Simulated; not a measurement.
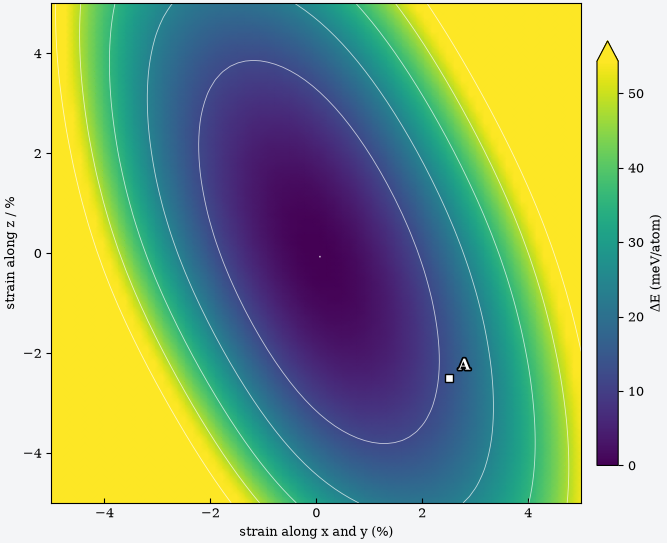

SiO₂ (P3_221, No. 154; 9 atoms in the cell). The cell is strained homogeneously, by one strain along x and y and another along z, with fractional coordinates fixed (x along [1 0 0], z along [0 0 1] of the conventional cell). The first coordinate is: strain along x and y; the second: strain along z. The grid has 5 × 5 points. Energies are in meV/atom, from the lowest grid point. Method: DFT PBE+D3(BJ), scalar-relativistic, plane waves, PAW. Settings: cutoff 420 eV, k-mesh 6×6×4 in the order of the run's cell vectors, gaussian smearing 0.05 eV, no spin polarisation.

In the figure: a smooth colour map with a few white contour lines, one colour for all values above the top of the scale, the point A. Between grid points the surface is interpolated.

### Which way does the force act at A, and how strong is it?

A, at strain along x and y = 2.5 %, strain along z = −2.5 %, is not a stationary point. The computed force is 10 meV/atom for each 1 % towards smaller values of strain along x and y and 0.49 meV/atom for each 1 % towards larger values of strain along z.
